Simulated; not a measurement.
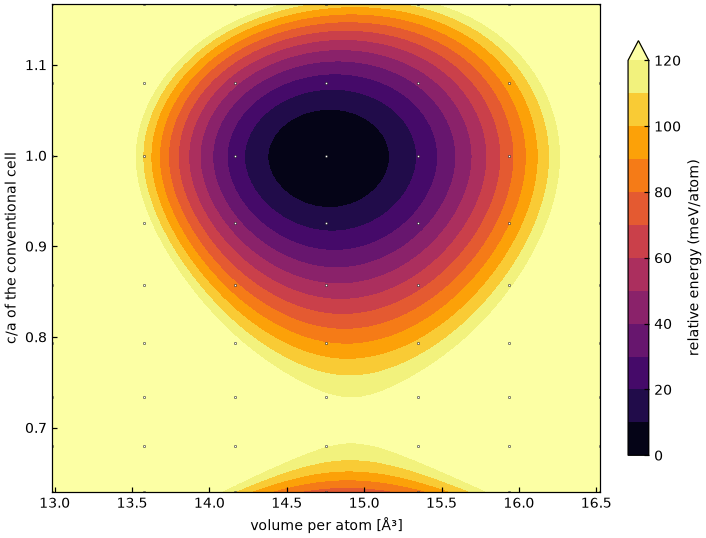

Pt (Fm-3m, No. 225; 1 atom in the cell). 
- The energy is mapped over volume and the cell's shape.
- The first coordinate is: volume per atom; the second: c/a of the conventional cell.
- Nothing is relaxed (symmetry fixes all fractional coordinates).
- The grid has 7 × 9 points.
- Points are written as (first, second).
- Energies: meV/atom, counted from the lowest grid point.
- Level of theory: DFT LDA, scalar-relativistic, plane waves, PAW. Settings: cutoff 420 eV, k-mesh 22×22×22, gaussian smearing 0.15 eV, no spin polarisation.

The picture shows filled contours, dots at the grid points, one colour for all values above the top of the scale. Between grid points the surface is interpolated.

Question: Estimate the position of the minimum and the force constants in these coordinates.

Answer: The interpolated minimum is at volume per atom ≈ 14.76 Å³, c/a of the conventional cell ≈ 1.000. The curvatures there are about 0.13 eV/(Å³)² and 6.9 eV, with a cross term of about 0 eV/Å³ (per cell of 1 atoms). Round the minimum the two coordinates are nearly uncoupled.

PAW datasets: the set soft_1.

The run behind this took 5.1 min (wall time) on one thread of Intel Xeon 6975P-C (Granite Rapids). Launch command: `dft run input.yaml --threads 1 --pin off --max-ram 2048MiB --backend cpu --events-out ev --progress --plain --runs-dir out`. The host was shared, and the program was a development build.
